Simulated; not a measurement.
## Electronic structure of ZrN (slab) in real space

Input

```
crystal:
  lattice:
    - [3.2429610876, 0.0, 0.0]
    - [0.0, 3.2429610876, 0.0]
    - [0.0, 0.0, 23.8793593284]
  atoms:
    - { symbol: Zr, position: [0.5, 0.5, 0.3559559485] }
    - { symbol: "N", position: [0.0, 0.0, 0.3559559485] }
    - { symbol: Zr, position: [0.0, 0.0, 0.4519853162] }
    - { symbol: "N", position: [0.5, 0.5, 0.4519853162] }
    - { symbol: Zr, position: [0.5, 0.5, 0.5480146838] }
    - { symbol: "N", position: [0.0, 0.0, 0.5480146838] }
    - { symbol: Zr, position: [0.0, 0.0, 0.6440440515] }
    - { symbol: "N", position: [0.5, 0.5, 0.6440440515] }
basis:
  ecutwfc: 500
kpoints:
  mp_grid: { grid: [9, 9, 1] }
hamiltonian:
  xc: r2scan
scf:
  occupations: { method: gaussian, width: 0.1 }
output:
  forces: true
  eigenvalues: true
  write_density: true
  write_potential: true
  elf: true
  volumetric_format: npy
relax:
  adjacent_minimum: "off"
  f_tol: 0.03
  max_steps: 70
  constraints: [{ sites: [0, 1, 2, 3] }]
efield:
  axis: 3
  dipole_correction: true
  ramp_width: 0.04
```

Run with:

```sh
dft run input.yaml --threads 2 --pin off --max-ram 5120MiB --backend cpu --events-out ev --progress --plain --runs-dir out
```

The fields are those of the run's last geometry, not of the input's.

Relaxed with some atoms or directions held in place (force components of up to 1.5 eV/Å remain).

Level of theory: DFT r2SCAN, scalar-relativistic, plane waves, PAW.

In a PAW calculation such maps are meaningful between the atoms, not at the nuclei.

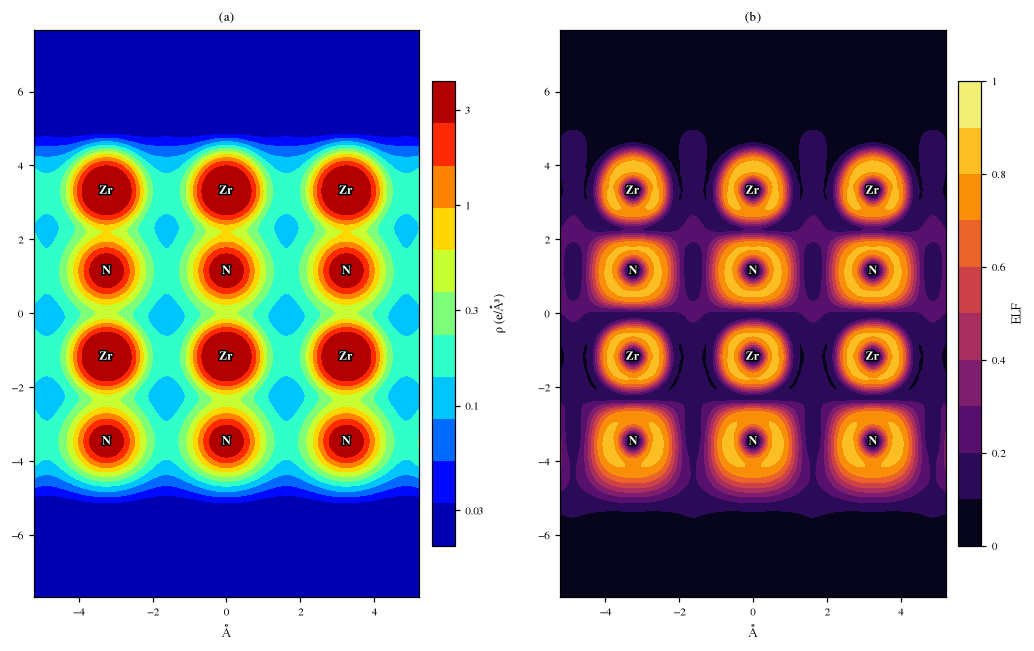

Figure 1. (a) valence pseudo-density; (b) ELF on the (100) plane of the calculation cell, a cut from vacuum to vacuum.

> Describe what can be read from this map.

The section cuts through N and Zr sites.
Zr–N (2.17 Å): the density is about 0.61 e/Å³ at the midpoint; the ELF peaks at about 0.80 in the valence shell of N, 0.6 Å from its nucleus, and drops to about 0.20 between the two atoms (no localised pair shows between them).
Zr–N (2.29 Å): ρ at the midpoint is about 0.45 e/Å³; the ELF peaks at about 0.80 in the valence shell of N, 0.6 Å from its nucleus, and drops to about 0.15 between the two atoms; no shared electron pair shows on this line.
Zr–N (2.32 Å): the density is about 0.42 e/Å³ at the midpoint; the ELF peaks at about 0.80 in the valence shell of N, 0.6 Å from its nucleus, and drops to about 0.10 between the two atoms: no localised pair shows between them.
Zr–Zr (3.24 Å): the density is about 0.16 e/Å³ at the midpoint; the ELF is about 0.15 at the midpoint; no localised pair shows between them.
The density dies away to nearly zero in the vacuum.
The features right at Zr lie inside the PAW spheres, where the map follows smoothed inner orbitals and isn't to be read closely.

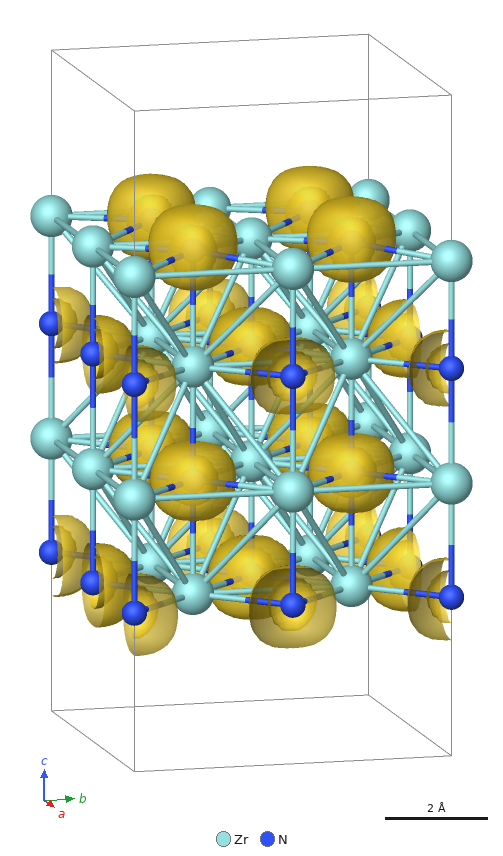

Figure 2. Isosurface of the electron localisation function at 0.75 (yellow), seen slightly off an axis. Only the valence region is drawn (cores and ρ < 0.01 e/Å³ removed). Sticks mark near contacts.

> Where are the electrons localised?

The ELF exceeds this value in four regions wrapped around N (the valence shell of each), counted in one cell of 8 atoms. Counts are for one cell; the picture repeats the cell along the surface.


 Zr–Zr (3.18 Å): the ELF is about 0.15 at the midpoint; no shared electron pair shows on this line.

> Metal or insulator at this level of theory?

It is gapless in this calculation (a metal or semimetal).

Run time: a run of the r2SCAN relaxation behind this (8 atoms in its input) took 1.8 min (wall time) on 2 threads of Arm Neoverse V2, with a peak memory of 0.89 GiB. The host was shared, and the program was a development build.
